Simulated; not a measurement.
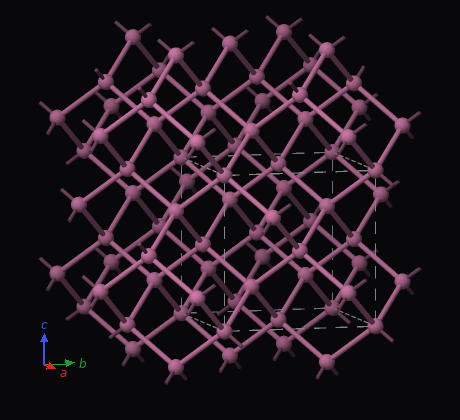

The net above was derived from one of the structures below (computed or model cells, partly hypothetical) by pruning terminal atoms and folding two-connected atoms into edges (only the bonds listed count; of a layer or chain structure one layer or chain is shown).

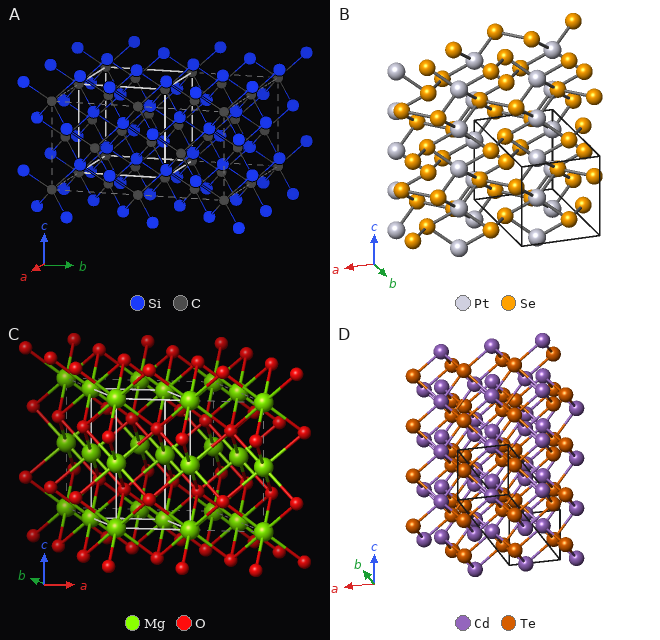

A: SiC (bonds: C–Si below 2.1 Å)
B: PtSe₂ (bonds: Pt–Se below 2.8 Å and Se–Se below 2.9 Å)
C: MgO (bonds: Mg–O below 2.4 Å)
D: CdTe (bonds: Cd–Te below 3.4 Å)
All are geometries used in or obtained from electronic-structure calculations.

**Which structure gives this net?**

A, SiC: a uninodal 4-connected, three-periodic net; Si and C are 4-connected nodes. It is the dia net, known from diamond, zinc blende and cristobalite. The others give a binodal (3,4)-connected, two-periodic (layers) net (B), a binodal (6,6)-connected, three-periodic net (C) and a uninodal 5-connected, two-periodic (layers) net (D).

Time and hardware: 4 timed runs behind this (inputs of 2 to 6 atoms) took 1.6 to 76 s of wall time each, on 2 threads of AMD EPYC 7R13 (Zen 3). The hosts were shared with other jobs. The program was a development build.
